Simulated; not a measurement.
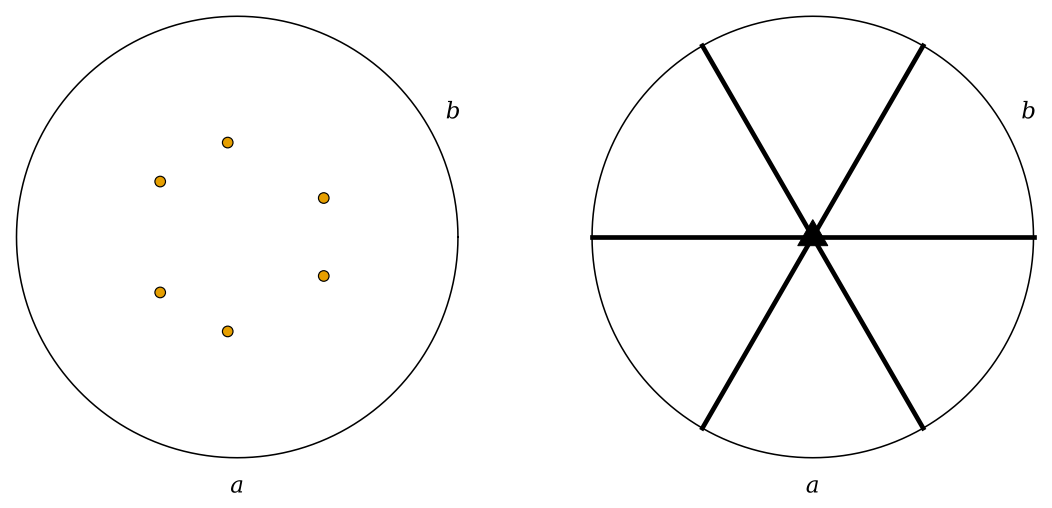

Stereographic projection: filled dots lie in the upper hemisphere, open rings in the lower; heavy lines are mirror planes (a heavy rim: a mirror in the plane of the page); lens, triangle, square and hexagon are 2-, 3-, 4- and 6-fold axes, a lens in an open square is −4, a triangle in an open hexagon −6; thin dashed diameters join the ends of axes that lie in the page; a small open circle marks inversion. The c axis points at the viewer. Left: one general form; right: the symmetry elements. Computed from the symmetry operations of a computed or model structure of composition In2Se3.

Which point group is this?

Answer. 3m (C3v), order 6, trigonal system: one threefold axis, three mirror planes.

Which physical properties does it allow?

Answer. It is not centrosymmetric; polar, so pyroelectricity and piezoelectricity are allowed; it is not chiral.

Cost: the PBE+D3(BJ) single point behind this (5 atoms in its input) took 7.1 min (wall time) on one thread of Intel Xeon Platinum 8375C (Ice Lake). The host was shared with other jobs. The program was a development build.
